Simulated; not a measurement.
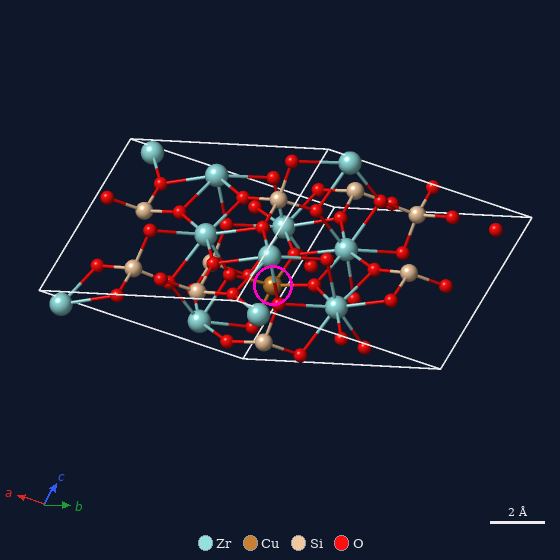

This ball-and-stick model is shown from a general direction. Lines trace the edges of the supercell. The host is ZrSiO₄, in a cell of 48 sites, and the cell carries a charge of -1. A ring marks the defect's site.

> What kind of defect was put in?

Copper on a silicon site (a substitutional impurity). It is bonded to four O at about 1.8 Å. Some metal-metal contacts may not be counted.

Run with DFT PBE, scalar-relativistic, plane waves, PAW and these settings: plane waves up to 420 eV, k-grid 2×2×2, Gaussian smearing of 0.01 eV, collinear spins.

> Does the defect carry a magnetic moment?

Yes, a net moment of 2.0 μB per cell in this solution.

The atoms were relaxed in the host's cell with the program, DFT PBE, scalar-relativistic, plane waves, PAW.

The PBE relaxation behind this (48 atoms in its input) took 57 s of wall time on 4 threads of Intel Xeon at 2.6 GHz (Ice Lake), with a peak memory of 2.7 GiB. The machine was shared, so the time is rough. The program was a development build.
